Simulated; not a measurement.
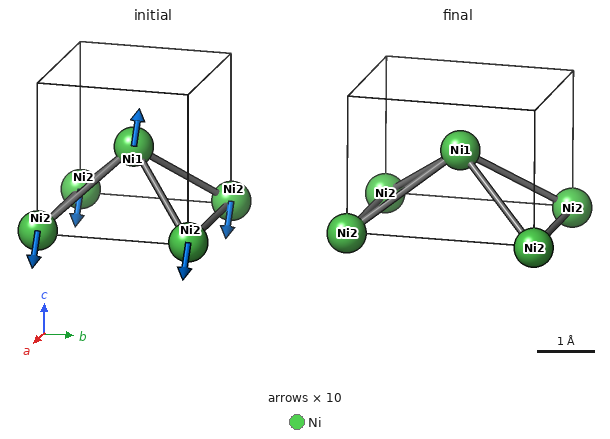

The structure of crystalline Ni (set up in P-1) before (left) and after (right) a relaxation, at one scale. The blue arrows give the displacements (the part carried along by the change of the cell is left out), 10 times their true length.

A ball-and-stick model of the cell of the calculation, seen slightly off an axis.

Case: a zone-boundary wave of random shape, sigma 0.05 Å; relaxed back.

Computed with an electronic-structure code, DFT r2SCAN, scalar-relativistic, plane waves, PAW. (plane-wave cutoff 500 eV; k-point mesh 12 × 12 × 12; occupations gaussian; smearing width 0.15 eV; collinear spin; cell and atoms relaxed; force threshold 0.01 eV/Å; at most 80 steps)

**What changed between the two?**

The run was cut off at its time limit before the relaxation converged, so the last structure is only a point on the way. The largest moves relative to the cell, 0.070 Å, are those of Ni1 and Ni2. Ni1 goes along [−1 0 2]. The volume changes by −0.2 %, with a 2.766 → 2.476 Å (−10.5 %), b 2.766 → 3.435 Å (+24.2 %), c 2.766 → 2.486 Å (−10.1 %), α 90.0° → 89.8°, β 90.0° → 92.5°. Among the contacts that change: Ni1–Ni1 2.766 → 2.476 Å, Ni1–Ni2 2.315 → 2.516 Å, Ni1–Ni2 (another image) 2.355 → 2.436 Å, Ni1–Ni2 (another image) 2.474 → 2.450 Å. Within 0.06 Å the space group is P2_1/m at the start and Cmcm at the end; at a tighter tolerance it can be lower. The energy falls by 0.262 eV per cell of the calculation in 10 accepted moves (11 points after the start). Largest force component: 0.73 eV/Å at the start, 0.17 eV/Å at the end. Pressure: 1.26 GPa at the start and −1.14 GPa at the end. The line search rejected the trial step at point 5 of the run, counted from 0.

Run time: the r2SCAN cell relaxation behind this (2 atoms in its input) was stopped at its time limit after 22 min of wall time on 2 threads of Intel Xeon at 2.7 GHz, with a peak memory of 1.1 GiB. Command: `dft run input.yaml --threads 2 --pin off --max-ram 5120MiB --backend cpu --events-out ev --progress --plain --runs-dir out`. The host was shared, so the time is rough. The program was a development build.
